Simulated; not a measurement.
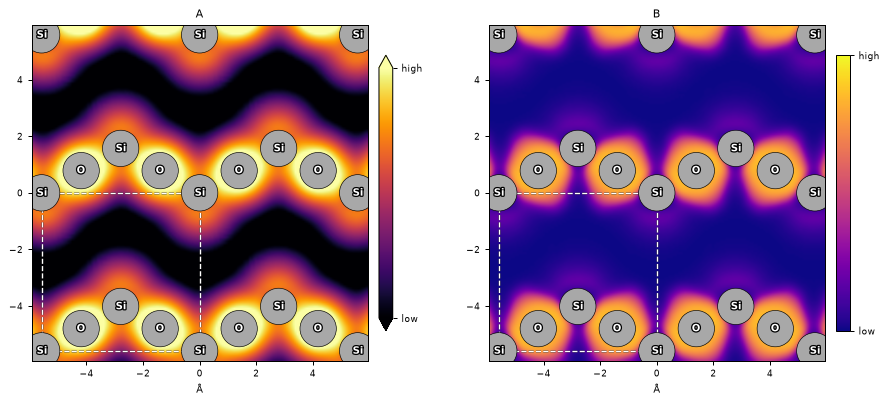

SiO$_{2}$: 2 fields on the (001) plane of the conventional cell, with unlabelled colour scales. Grey discs cover the atomic cores.

Space group I4₁22; a cell that goes back to a database of computed crystals (as listed there, or changed since), not necessarily the ambient phase.

Level of theory: DFT LDA, scalar-relativistic, plane waves, PAW.

> Match the panels to the quantities (electron localisation function and valence pseudo-density).

Panel A: valence pseudo-density. Panel B: electron localisation function. From the grid: Si–O (1.61 Å): ρ is about 1.3 e/Å³ halfway; the ELF peaks at about 0.85 between the atoms, as expected for a polar covalent bond.

Timing: the LDA cell relaxation behind this (12 atoms in its input) needed 2.1 min (wall time) on 2 threads of Arm Neoverse V1, with a peak memory of 0.52 GiB. The host was shared, so the time is rough. The program was a development build.
